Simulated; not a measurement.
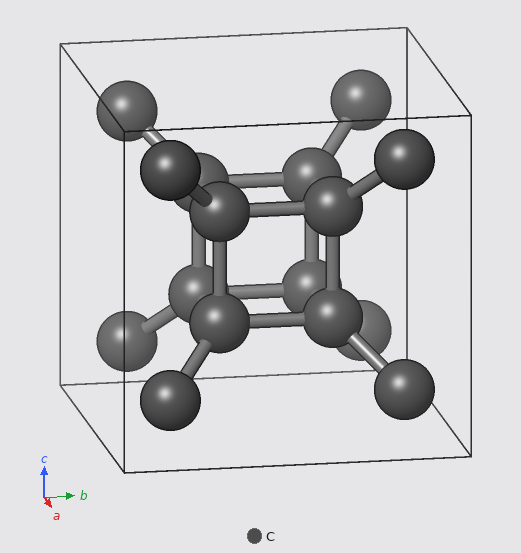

The crystal in a ball-and-stick representation, seen slightly off an axis. The wireframe shows the conventional unit cell.

The composition is C.

Q: Give the coordination environment of C.

A: Each C has four C.

Q: Does the bonding give isolated units, chains, sheets or a framework?

A: The bonds build a three-dimensional framework.

The structure comes from a structure listed in the Materials Project. Earlier steps of the study, as a rule a relaxation of our own, may have changed the cell and positions, so they can lie some per cent off the listed ones. It went into a calculation with the program.

A run of the LDA single point behind this took 3.5 s of wall time on 2 threads of Intel Xeon at 2.5 GHz (Skylake/Cascade Lake). Shared host; development build.
